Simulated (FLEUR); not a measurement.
# A series of single points on NaBi

System: NaBi (P4/mmm, 2 atoms in the cell).
Method: Kohn-Sham DFT of a periodic cell, PBEsol, all-electron, no spin polarisation (FLEUR MaX-R8.1 (later development tree)).

The 5 runs differ only in the geometry, by an even scaling of the cell at fixed fractional positions. The structure derives from a Materials Project entry.

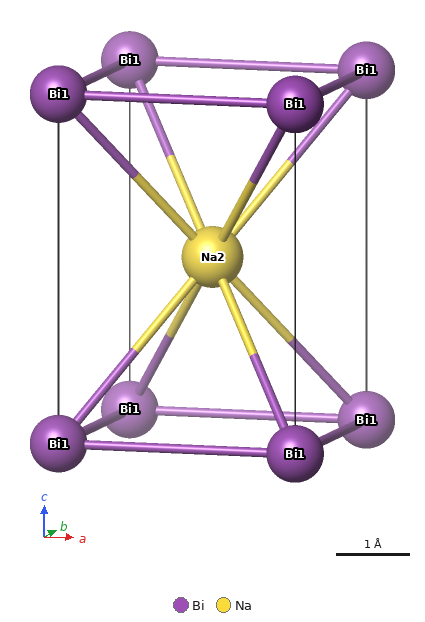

Figure 1. The structure of run 3 (ball-and-stick view of the cell of the calculation, seen slightly off an axis; atoms are numbered from 1 in the order of the input).

**Input of run 3**
```
<?xml version="1.0" encoding="UTF-8" standalone="no"?>
<fleurInput fleurInputVersion="0.39">
   <comment>
      NaBi                                                                                                
   </comment>
   <calculationSetup>
      <cutoffs Kmax="4.1" Gmax="12.7" GmaxXC="12.7" numbands="0"/>
      <scfLoop itmax="60" minDistance="0.00001" maxIterBroyd="15" imix="Anderson" alpha="0.05" precondParam="0.0" spinf="2.0" sdNocoIR="T"/>
      <coreElectrons ctail="T" frcor="F" kcrel="0" coretail_lmax="0"/>
      <xcFunctional name="PBEs" relativisticCorrections="F"/>
      <magnetism jspins="1"/>
      <soc l_soc="F" theta="0.0" phi="0.0" spav="F"/>
      <expertModes spex="0" secvar="F"/>
      <geometryOptimization l_f="F" forcealpha="1.0" forcemix="BFGS" epsdisp="0.00001" epsforce="0.00001"/>
      <ldaU l_linMix="F" mixParam="0.05" spinf="1.0"/>
   </calculationSetup>
   <cell>
      <bzIntegration valenceElectrons="30.0" mode="hist" fermiSmearingEnergy="0.00183747">
         <kPointListSelection listName="default-1"/>
         <!-- k-points included here -->
         <xi:include xmlns:xi="http://www.w3.org/2001/XInclude" href="kpts.xml"> </xi:include>
      </bzIntegration>
      <!-- symmetry operations included here -->
      <xi:include xmlns:xi="http://www.w3.org/2001/XInclude" href="sym.xml"> </xi:include>
      <bulkLattice scale="1.0">
         <bravaisMatrix>
            <row-1>    6.4349022402964904     0.0000000000000000     0.0000000000000000</row-1>
            <row-2>    0.0000000000000000     6.4349022402964904     0.0000000000000000</row-2>
            <row-3>    0.0000000000000000     0.0000000000000000     9.1975590022635920</row-3>
         </bravaisMatrix>
      </bulkLattice>
   </cell>
   <atomSpecies>
      <species name="Bismuth (Bi)" element="Bi" atomicNumber="83">
         <mtSphere radius="2.66" gridPoints="879" logIncrement="0.015"/>
         <atomicCutoffs lmax="11" lnonsphr="8"/>
         <electronConfig flipSpins="F">
            <coreConfig>(1s1/2) (2s1/2) (2p1/2) (2p3/2) (3s1/2) (3p1/2) (3p3/2) (4s1/2) (3d3/2) (3d5/2) (4p1/2) (4p3/2) (5s1/2) (4d3/2) (4d5/2) (4f5/2) (4f7/2)</coreConfig>
            <valenceConfig>(5p1/2) (5p3/2) (6s1/2) (5d3/2) (5d5/2) (6p1/2) (6p3/2)</valenceConfig>
            <stateOccupation state="(6p1/2)" spinUp="0.500000" spinDown="0.500000"/>
            <stateOccupation state="(6p3/2)" spinUp="1.000000" spinDown="1.000000"/>
         </electronConfig>
         <energyParameters s="6" p="6" d="5" f="5"/>
         <lo type="SCLO" l="1" n="5" eDeriv="0"/>
         <lo type="SCLO" l="1" n="5" eDeriv="1"/>
         <lo type="SCLO" l="0" n="6" eDeriv="2"/>
         <lo type="SCLO" l="2" n="5" eDeriv="2"/>
         <lo type="SCLO" l="3" n="5" eDeriv="2"/>
      </species>
      <species name="Sodium (Na)" element="Na" atomicNumber="11">
         <mtSphere radius="2.66" gridPoints="879" logIncrement="0.013"/>
         <atomicCutoffs lmax="11" lnonsphr="8"/>
         <electronConfig flipSpins="F">
            <coreConfig>(1s1/2)</coreConfig>
            <valenceConfig>(2s1/2) (2p1/2) (2p3/2) (3s1/2)</valenceConfig>
            <stateOccupation state="(3s1/2)" spinUp="0.500000" spinDown="0.500000"/>
         </electronConfig>
         <energyParameters s="3" p="2" d="3" f="4"/>
         <lo type="SCLO" l="0" n="2" eDeriv="0"/>
         <lo type="HELO" l="1" n="3" eDeriv="0"/>
         <lo type="HELO" l="1" n="3" eDeriv="1"/>
         <lo type="SCLO" l="2" n="3" eDeriv="2"/>
         <lo type="SCLO" l="3" n="4" eDeriv="2"/>
      </species>
   </atomSpecies>
   <atomGroups>
      <atomGroup species="Bismuth (Bi)">
         <relPos label="                   1">.0000000000 .0000000000 .0000000000</relPos>
         <force calculate="T" relaxXYZ="TTT"/>
      </atomGroup>
      <atomGroup species="Sodium (Na)">
         <relPos label="                   2">1.000/2.000 1.000/2.000 1.000/2.000</relPos>
         <force calculate="T" relaxXYZ="TTT"/>
      </atomGroup>
   </atomGroups>
   <output dos="F" band="F" slice="F">
      <checks vchk="F" cdinf="F"/>
      <bandDOS minEnergy="-.5*Htr" maxEnergy="0.5*Htr" sigma="0.015" storeEVData="T"/>
      <vacuumDOS vacdos="F" integ="F" star="F" nstars="0" locx1="0.0" locy1="0.0" locx2="0.0" locy2="0.0" nstm="0" tworkf="0.0"/>
      <unfoldingBand unfoldBand="F" supercellX="1" supercellY="1" supercellZ="1"/>
      <plotting iplot="0" polar="F">
         <plot TwoD="T" vec1="  1.0  0.0  0.0" vec2="  0.0  1.0  0.0" vec3="  0.0  0.0  1.0" zero="  0.0  0.0  0.0" file="plot"/>
      </plotting>
      <chargeDensitySlicing numkpt="0" minEigenval="0.0" maxEigenval="0.0" nnne="0" pallst="F"/>
      <specialOutput eonly="F"/>
      <moessbauerParams electricFieldGradient="T" isomerShift="T" coreHyperfine="T" valenceHyperfine="T"/>
      <magneticCircularDichroism mcd="F" energyLo="-10.0" energyUp="0.0"/>
   </output>
  <!-- We include the file relax.xml here to enable relaxations (see documentation) -->
  <xi:include xmlns:xi="http://www.w3.org/2001/XInclude" href="relax.xml"> <xi:fallback/> </xi:include>
</fleurInput>
```

Lattice vectors (Å) and fractional positions of run 3:
```
   3.405204    0.000000    0.000000
   0.000000    3.405204    0.000000
   0.000000    0.000000    4.867139
Bi  0.000000  0.000000  0.000000
Na  0.500000  0.500000  0.500000
```

Run 4 has the same physical settings and fractional positions; its lattice vectors (Å) are:
```
   3.450014    0.000000    0.000000
   0.000000    3.450014    0.000000
   0.000000    0.000000    4.931187
```

**Results, with one run withheld**

```tsv
run	volume per atom (Å³)	free energy per atom, from the lowest run given (meV)
1	26.525	4.65
2	27.090	0.50
3	28.218	0.00
4	29.347	?
5	29.911	14.90
```

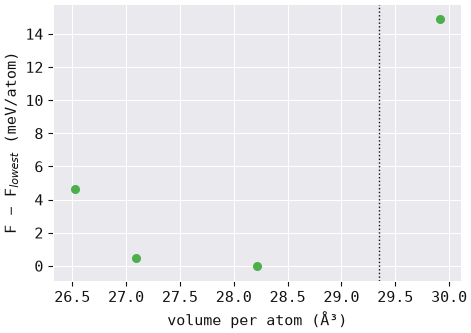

Figure 2. Free energy per atom of the runs given; the dotted line marks run 4.

Fit the runs given and predict run 4.

A quadratic polynomial in V^(−2/3) (the Birch–Murnaghan form), fitted to the 4 runs given, misses them by at most 0.02 meV per atom. With x = V^(−2/3) − 0.10874 Å⁻², it reads F = −0.83103 − 505.26 x + 5.3763e+05 x² (meV per atom). At run 4 it gives 8.11 meV per atom, and the run itself gives 8.14. The fit has its minimum at 27.708 Å³ per atom, where V d²F/dV² gives 33 GPa. Cell shape and fractional positions are held, so this is the stiffness under even scaling; the relaxed bulk modulus wasn't computed.

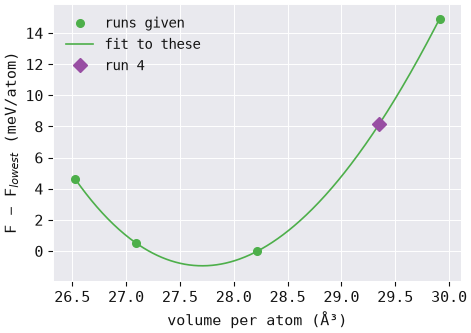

Figure 3. The fit and the withheld run.

**Output (run 4)**
```
Welcome to FLEUR        (www.flapw.de)
      MaX-Release 8.1          (www.max-centre.eu)

 ========== k-point set info ==========
 Selected k-point list: default-1
 k-point list type: mesh
 8 x 8 x 6
 Number of k points: 60

 ------------Calculation Setup---------------------------
 Number of MPI-tasks      :            1
 Number of PE/node        :            1
 Number of OMP-threads    :            1
 Most efficient MPI parallelization for:
           1           2           3           4           5           6          10          12          15          20          30          60
 Additional eigenvalue parallelization possible
 Number of basis functions:          551
 Approximate size of matrices (H+S) per k-point:         0.005 GB
 --------------------------------------------------------

 Iteration:     1   Distance:       8.86924448 me/bohr^3

 Iteration:     2   Distance:       8.36152904 me/bohr^3

 Iteration:     3   Distance:       2.37014224 me/bohr^3

 Iteration:     4   Distance:       0.20473408 me/bohr^3

 Iteration:     5   Distance:       0.19438097 me/bohr^3

 Iteration:     6   Distance:       0.05959995 me/bohr^3

 Iteration:     7   Distance:       0.01279195 me/bohr^3

 Iteration:     8   Distance:       0.01185811 me/bohr^3

 Iteration:     9   Distance:       0.00193525 me/bohr^3

 Iteration:    10   Distance:       0.00041159 me/bohr^3

 Iteration:    11   Distance:       0.00031555 me/bohr^3

 Iteration:    12   Distance:       0.00006907 me/bohr^3

 Iteration:    13   Distance:       0.00001387 me/bohr^3

 Iteration:    14   Distance:       0.00001667 me/bohr^3

 Iteration:    15   Distance:       0.00000095 me/bohr^3

 ********************************************************************
 Run finished successfully
 Stop message:
   all done
 ********************************************************************
```

Notes: Spin–orbit coupling is left out, which matters for Bi.

Wall time of the runs with 2 atoms in the input: PBEsol equation of state (4 runs), 74 to 92 s each; PBEsol band structure, 86 s. They ran on one thread of Arm Neoverse V1. Launch command of the longest: `inpgen -f crystal.txt -profile fastHighL; fleur_MPI`. The times give a sense of scale, and aren't a controlled comparison. The hosts were shared with other jobs, which can slow a run.
